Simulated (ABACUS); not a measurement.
# Geometry relaxation, with input and output: Bi (part 2 of 2)

Bi (Im-3m, 1 atom in the cell); Kohn-Sham DFT of a periodic cell, TPSS, SG15 ONCV 1.2 PBE, no spin polarisation (ABACUS 3.10.1); cutoff 1034.03 eV, 6×6×6 k-mesh, fermi-dirac of 0.05 eV. The structure derives from a Materials Project entry.

Geometry of the input (Å; fractional positions):
```
-1.9814  1.9814  1.9814
1.9814  -1.9814  1.9814
1.9814  1.9814  -1.9814
Bi 0.0000  0.0000  0.0000
```

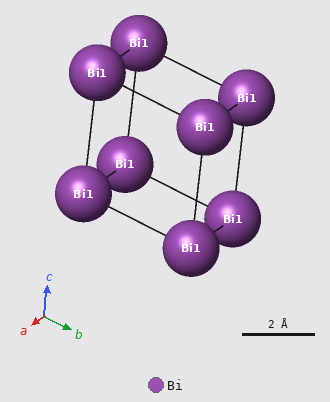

Figure 1. The geometry at step 1 of the log (spheres-only view of the cell of the calculation, seen slightly off an axis; atoms are numbered from 1 in the order of the input).

### Log, continued
```
----------------------------------------------------------
     Energy           Rydberg                 eV
----------------------------------------------------------
 E_KohnSham     -135.7070930235      -1846.3897241355
 E_Harris       -135.6969824862      -1846.2521632183
 E_Fermi        0.8884626486         12.0881544806
----------------------------------------------------------

 PW ALGORITHM --------------- ION=   1  ELEC=   6--------------------------------

 Density error is 4.86330907028e-09
                          Error Threshold = 2.01796453142e-08
----------------------------------------------------------
     Energy           Rydberg                 eV
----------------------------------------------------------
 E_KohnSham     -135.7070937601      -1846.3897341577
 E_KS(sigma->0) -135.7065128709      -1846.3818307545
 E_Harris       -135.7064577602      -1846.3810809347
 E_band         -5.2409993542        -71.3074544311
 E_one_elec     -36.8456939514       -501.3113845026
 E_Hartree      25.9943363838        353.6710905481
 E_xc           -15.5131517538       -211.0672577900
 E_Ewald        -109.3414226603      -1487.6663756068
 E_entropy(-TS) -0.0011617784        -0.0158068064
 E_descf        0.0000000000         0.0000000000
 E_exx          0.0000000000         0.0000000000
 E_Fermi        0.8884850051         12.0884586563
----------------------------------------------------------

 charge density convergence is achieved
 final etot is -1846.3897342 eV
 EFERMI = 12.088458656 eV

 STATE ENERGY(eV) AND OCCUPATIONS    NSPIN == 1
[... levels at 4 further k points ...]

------------------------------------------------------------------------------------------
 TOTAL-FORCE (eV/Angstrom)
------------------------------------------------------------------------------------------
                       Bi1         0.0000000000         0.0000000000         0.0000000000
------------------------------------------------------------------------------------------

----------------------------------------------------------------
 TOTAL-STRESS (KBAR)
----------------------------------------------------------------
        -6.7903458523         0.0000000000         0.0000000000
         0.0000000000        -6.7903458523         0.0000000000
         0.0000000000        -0.0000000000        -6.7903458523
----------------------------------------------------------------
 TOTAL-PRESSURE: -6.790346 KBAR

 Largest gradient in force is 0.000000 eV/A.
 Threshold is 0.010000 eV/A.

 Largest gradient in stress is 6.790346 kbar.
 Threshold is 0.500000 kbar.

 Relaxation is not converged yet!
DIRECT COORDINATES
    atom                   x                   y                   z     mag                  vx                  vy                  vz
taud_Bi1            0.0000000000        0.0000000000        0.0000000000  0.0000        0.0000000000        0.0000000000        0.0000000000

                          Volume (Bohr^3) = 205.860728
                             Volume (A^3) = 30.505376

 Lattice vectors: (Cartesian coordinate: in unit of a_0)
            -1.968365           +1.968365           +1.968365
            +1.968365           -1.968365           +1.968365
            +1.968365           +1.968365           -1.968365
 Reciprocal vectors: (Cartesian coordinate: in unit of 2 pi/a_0)
            +0.000000           +0.254018           +0.254018
            +0.254018           +0.000000           +0.254018
            +0.254018           +0.254018           +0.000000

 -------------------------------------------
 STEP OF RELAXATION : 2
 -------------------------------------------

[... set-up of the moved cell ...]

 PW ALGORITHM --------------- ION=   2  ELEC=   1--------------------------------
 Notice: Threshold on eigenvalues was too large.
 hsover_error=0.150000 > DRHO=0.000009
 Origin diag ethr = 0.010000
 New diag ethr = 0.000000

 Density error is 0.000008805926
                          Error Threshold = 0.000000063116
----------------------------------------------------------
     Energy           Rydberg                 eV
----------------------------------------------------------
 E_KohnSham     -135.7070694037      -1846.3894027724
 E_Harris       -135.6752727773      -1845.9567874753
 E_Fermi        0.9120023409         12.4084284249
----------------------------------------------------------

[... 3 further cycles ...]
 PW ALGORITHM --------------- ION=   2  ELEC=   5--------------------------------

 Density error is 0.000000001825
                          Error Threshold = 0.000000000651
----------------------------------------------------------
     Energy           Rydberg                 eV
----------------------------------------------------------
 E_KohnSham     -135.7071329709      -1846.3902676474
 E_KS(sigma->0) -135.7065515738      -1846.3823573349
 E_Harris       -135.7072364329      -1846.3916753201
 E_band         -4.8890316193        -66.5186877253
 E_one_elec     -35.7366338175       -486.2218472570
 E_Hartree      25.6237295678        348.6287261334
 E_xc           -15.5258620961       -211.2401908695
 E_Ewald        -110.0672038310      -1497.5411350294
 E_entropy(-TS) -0.0011627941        -0.0158206250
 E_descf        0.0000000000         0.0000000000
 E_exx          0.0000000000         0.0000000000
 E_Fermi        0.9124106875         12.4139842662
----------------------------------------------------------

 charge density convergence is achieved
 final etot is -1846.39026764744 eV
 EFERMI = 12.41398426621 eV

 STATE ENERGY(eV) AND OCCUPATIONS    NSPIN == 1
[... levels at 4 further k points ...]

------------------------------------------------------------------------------------------
 TOTAL-FORCE (eV/Angstrom)
------------------------------------------------------------------------------------------
                       Bi1         0.0000000000         0.0000000000         0.0000000000
------------------------------------------------------------------------------------------

----------------------------------------------------------------
 TOTAL-STRESS (KBAR)
----------------------------------------------------------------
         4.4814755514         0.0000000000        -0.0000000000
        -0.0000000000         4.4814755514        -0.0000000000
         0.0000000000         0.0000000000         4.4814755514
----------------------------------------------------------------
 TOTAL-PRESSURE: 4.481476 KBAR

 Largest gradient in force is 0.000000 eV/A.
 Threshold is 0.010000 eV/A.

 Largest gradient in stress is 4.481476 kbar.
 Threshold is 0.500000 kbar.

 Relaxation is not converged yet!
DIRECT COORDINATES
    atom                   x                   y                   z     mag                  vx                  vy                  vz
taud_Bi1            0.0000000000        0.0000000000        0.0000000000  0.0000        0.0000000000        0.0000000000        0.0000000000

                          Volume (Bohr^3) = 207.377461
                             Volume (A^3) = 30.730132

 Lattice vectors: (Cartesian coordinate: in unit of a_0)
            -1.973187           +1.973187           +1.973187
            +1.973187           -1.973187           +1.973187
            +1.973187           +1.973187           -1.973187
 Reciprocal vectors: (Cartesian coordinate: in unit of 2 pi/a_0)
            +0.000000           +0.253397           +0.253397
            +0.253397           +0.000000           +0.253397
            +0.253397           +0.253397           +0.000000

 -------------------------------------------
 STEP OF RELAXATION : 3
 -------------------------------------------

[... set-up of the moved cell ...]

 PW ALGORITHM --------------- ION=   3  ELEC=   1--------------------------------
 Notice: Threshold on eigenvalues was too large.
 hsover_error=0.150000 > DRHO=0.000006
 Origin diag ethr = 0.010000
 New diag ethr = 0.000000

 Density error is 0.000006518856
                          Error Threshold = 0.000000039397
----------------------------------------------------------
     Energy           Rydberg                 eV
----------------------------------------------------------
 E_KohnSham     -135.7071483472      -1846.3904768533
 E_Harris       -135.7301747727      -1846.7037674441
 E_Fermi        0.9037643542         12.2963448662
----------------------------------------------------------

 PW ALGORITHM --------------- ION=   3  ELEC=   2--------------------------------

 Density error is 0.000000098951
                          Error Threshold = 0.000000043459
----------------------------------------------------------
     Energy           Rydberg                 eV
----------------------------------------------------------
 E_KohnSham     -135.7071558333      -1846.3905787070
 E_Harris       -135.7083636866      -1846.4070123934
 E_Fermi        0.9035288891         12.2931411997
----------------------------------------------------------

 PW ALGORITHM --------------- ION=   3  ELEC=   3--------------------------------

 Density error is 0.000000003281
                          Error Threshold = 0.000000000660
----------------------------------------------------------
     Energy           Rydberg                 eV
----------------------------------------------------------
 E_KohnSham     -135.7071564249      -1846.3905867554
 E_KS(sigma->0) -135.7065750314      -1846.3826764919
 E_Harris       -135.7070783697      -1846.3895247602
 E_band         -5.0201075476        -68.3020672204
 E_one_elec     -36.1472293820       -491.8082865076
 E_Hartree      25.7605568125        350.4903563027
 E_xc           -15.5211134128       -211.1755817187
 E_Ewald        -109.7982076557      -1493.8812543048
 E_entropy(-TS) -0.0011627869        -0.0158205270
 E_descf        0.0000000000         0.0000000000
 E_exx          0.0000000000         0.0000000000
 E_Fermi        0.9035048338         12.2928139100
----------------------------------------------------------

 charge density convergence is achieved
 final etot is -1846.39058675543 eV
 EFERMI = 12.29281391003 eV

 STATE ENERGY(eV) AND OCCUPATIONS    NSPIN == 1
 1/4 kpoint (Cartesian) = 0.00000 0.00000 0.00000 (2315 pws)
       1     -10.308892       0.009259
       2     -10.308892       0.009259
       3     -10.308892       0.009259
       4     -10.169067       0.009259
       5     -10.169067       0.009259
       6      -1.102989       0.009259
       7      17.786201       0.000000
       8      17.786201       0.000000
       9      17.786201       0.000000
      10      21.898046       0.000000
      11      23.144348       0.000000
      12      23.144348       0.000000

 2/4 kpoint (Cartesian) = 0.04223 -0.04223 0.00000 (2343 pws)
       1     -10.319706       0.111111
       2     -10.292132       0.111111
       3     -10.253235       0.111111
       4     -10.180605       0.111111
       5     -10.171080       0.111111
       6      -0.592421       0.111111
       7      14.184168       0.000000
       8      16.552420       0.000000
       9      17.332672       0.000000
      10      20.722741       0.000000
      11      21.821951       0.000000
      12      22.886589       0.000000

 3/4 kpoint (Cartesian) = 0.08447 -0.08447 0.00000 (2329 pws)
       1     -10.341271       0.111111
       2     -10.278511       0.111111
       3     -10.186371       0.111111
       4     -10.174957       0.111111
       5     -10.139710       0.111111
       6       0.816635       0.111111
       7       9.723307       0.111111
       8      14.875421       0.000000
       9      16.458874       0.000000
      10      19.160212       0.000000
      11      20.741005       0.000000
      12      23.911145       0.000000

 4/4 kpoint (Cartesian) = 0.12670 0.12670 0.25340 (2342 pws)
       1     -10.352025       0.055556
       2     -10.284960       0.055556
       3     -10.177211       0.055556
       4     -10.176825       0.055556
       5     -10.081797       0.055556
       6       2.010342       0.055556
       7       7.444730       0.055556
       8      14.216549       0.000000
       9      16.063600       0.000000
      10      18.676449       0.000000
      11      20.382224       0.000000
      12      25.100445       0.000000

------------------------------------------------------------------------------------------
 TOTAL-FORCE (eV/Angstrom)
------------------------------------------------------------------------------------------
                       Bi1         0.0000000000         0.0000000000         0.0000000000
------------------------------------------------------------------------------------------

----------------------------------------------------------------
 TOTAL-STRESS (KBAR)
----------------------------------------------------------------
         0.1532305314         0.0000000000        -0.0000000000
        -0.0000000000         0.1532305314        -0.0000000000
         0.0000000000         0.0000000000         0.1532305314
----------------------------------------------------------------
 TOTAL-PRESSURE: 0.153231 KBAR

 Largest gradient in force is 0.000000 eV/A.
 Threshold is 0.010000 eV/A.

 Largest gradient in stress is 0.153231 kbar.
 Threshold is 0.500000 kbar.

 Relaxation is converged!

 --------------------------------------------
 !FINAL_ETOT_IS -1846.3905867554283304 eV
 --------------------------------------------
```

### Trajectory as extended XYZ (Å, eV, eV/Å), 3 frames, from step=0 to step=2
```
1
Lattice="-1.9814 1.9814 1.9814 1.9814 -1.9814 1.9814 1.9814 1.9814 -1.9814" Properties=species:S:1:pos:R:3:forces:R:3 step=0 energy=-1846.38973 pressure_GPa=-0.68
Bi    0.0000    0.0000    0.0000    0.0000   0.0000   0.0000
1
Lattice="-1.9684 1.9684 1.9684 1.9684 -1.9684 1.9684 1.9684 1.9684 -1.9684" Properties=species:S:1:pos:R:3:forces:R:3 step=1 energy=-1846.39027 pressure_GPa=0.45
Bi    0.0000    0.0000    0.0000    0.0000   0.0000   0.0000
1
Lattice="-1.9732 1.9732 1.9732 1.9732 -1.9732 1.9732 1.9732 1.9732 -1.9732" Properties=species:S:1:pos:R:3:forces:R:3 step=2 energy=-1846.39059 pressure_GPa=0.02
Bi    0.0000    0.0000    0.0000    0.0000   0.0000   0.0000
```

### Summary

| quantity | value |
| --- | --- |
| outcome | converged |
| space group (tolerance 0.01 Å) | Im-3m (229) |
| electrons treated | 15 |
| free energy | −1846.3906 eV |
| Fermi energy | 12.293 eV |
| gap on the k-point mesh | none (metallic) |
| pressure | 0.02 GPa |
| final volume | 30.73 Å³ |
| largest force (length of the vector) at the end | under 0.001 eV/Å |
| final cell | a = 3.418 Å, b = 3.418 Å, c = 3.418 Å, α = 109.47°, β = 109.47°, γ = 109.47° |
| hardware | 4 threads of Intel Xeon @ 2.50GHz (Skylake/Cascade Lake), 16 GiB of memory available, shared host |

### Remarks

Spin–orbit coupling is left out, which matters for Bi.
